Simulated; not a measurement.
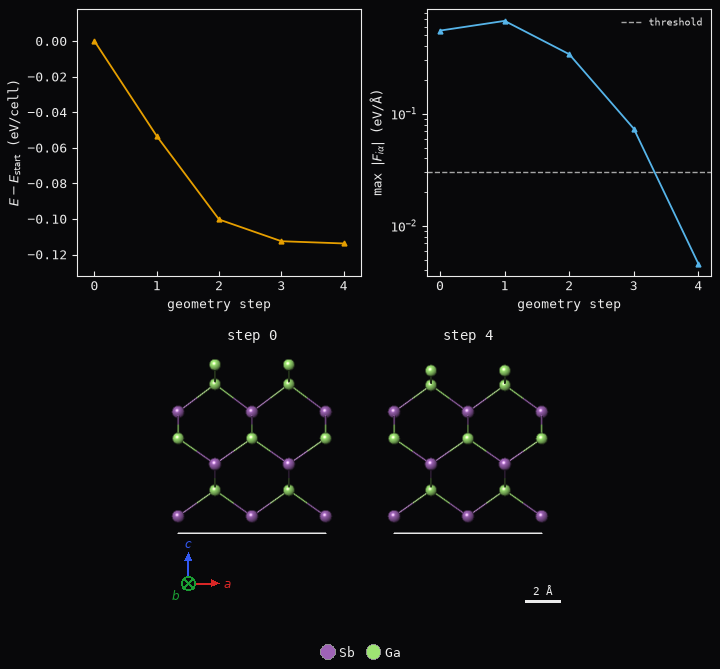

First and last geometry of a constrained relaxation of a slab of composition Ga4Sb3 (cut from the F-43m phase), with the history of the run. Style: ball-and-stick. Shown: the 2 × 2 repeat of the cell, outlined in the plane, without the vacuum, along the b axis.

Case: Ga put at a bridge Ga-Ga site. The slab is the (1 0 0) face of GaSb with Ga on it. 3 atoms are held fixed.

The calculation used DFT PBEsol, scalar-relativistic, plane waves, PAW.

Input file:
```yaml
crystal:
  lattice:
    - [4.3212908977, 0.0, 0.0]
    - [0.0, 4.3212908977, 0.0]
    - [0.0, 0.0, 26.6390352431]
  atoms:
    - { symbol: Sb, position: [0.0, 0.5, 0.3190806245] }
    - { symbol: Ga, position: [0.5, 0.5, 0.3764328158] }
    - { symbol: Sb, position: [0.5, 0.0, 0.4337850073] }
    - { symbol: Ga, position: [0.0, 0.0, 0.4904864058] }
    - { symbol: Sb, position: [0.0, 0.5, 0.548649438] }
    - { symbol: Ga, position: [0.5, 0.5, 0.6094876654] }
    - { symbol: Ga, position: [0.5, 1.0, 0.652282008] }
basis:
  ecutwfc: 420
kpoints:
  mp_grid: { grid: [7, 7, 1] }
hamiltonian:
  xc: pbesol
scf:
  occupations: { method: gaussian, width: 0.1 }
output:
  forces: true
  eigenvalues: true
  write_density: true
  write_potential: true
  elf: true
  volumetric_format: npy
relax:
  adjacent_minimum: "off"
  f_tol: 0.03
  max_steps: 70
  constraints: [{ sites: [0, 1, 2] }]
efield:
  axis: 3
  dipole_correction: true
  ramp_width: 0.04
```

Command:
```bash
dft run input.yaml --threads 2 --pin off --max-ram 5120MiB --backend cpu --events-out ev --progress --plain --runs-dir out
```

### Read the history and describe the run.

It converged. Over 4 geometry steps the energy falls by 0.114 eV per cell of the calculation. Largest force component left free by the constraints: 0.55 eV/Å at the start, 0.0046 eV/Å at the end. The atom that moves furthest is Ga7 (0.34 Å along the normal (−c)). Sb stays in place. The lattice vectors keep their values. Some distances before and after: Ga6–Ga7 2.443 → 2.323 Å, Sb5–Ga6 2.701 → 2.667 Å, Ga4–Sb5 2.659 → 2.668 Å, Sb3–Ga4 2.636 → 2.628 Å. Among the angles between lasting bonds that change: Ga7–Ga6–Ga7 124.4° → 136.9°, Sb5–Ga6–Ga7 106.3° → 102.4°.

```tsv
step	E − E(0), meV/atom	largest force component, eV/Å
0	0.00	0.5527
1	-7.63	0.6747
2	-14.33	0.3402
3	-16.07	0.0737
4	-16.25	0.0046
```

Limits of the set-up: the periodic images lie only 4.3 Å apart, so the values are limited by the cell's size.

The PBEsol relaxation behind this (7 atoms in its input) needed 1.7 min (wall time) on 2 threads of Intel Xeon Platinum 8488C (Sapphire Rapids), with a peak memory of 0.95 GiB. The host was shared with other jobs. The program was a development build.
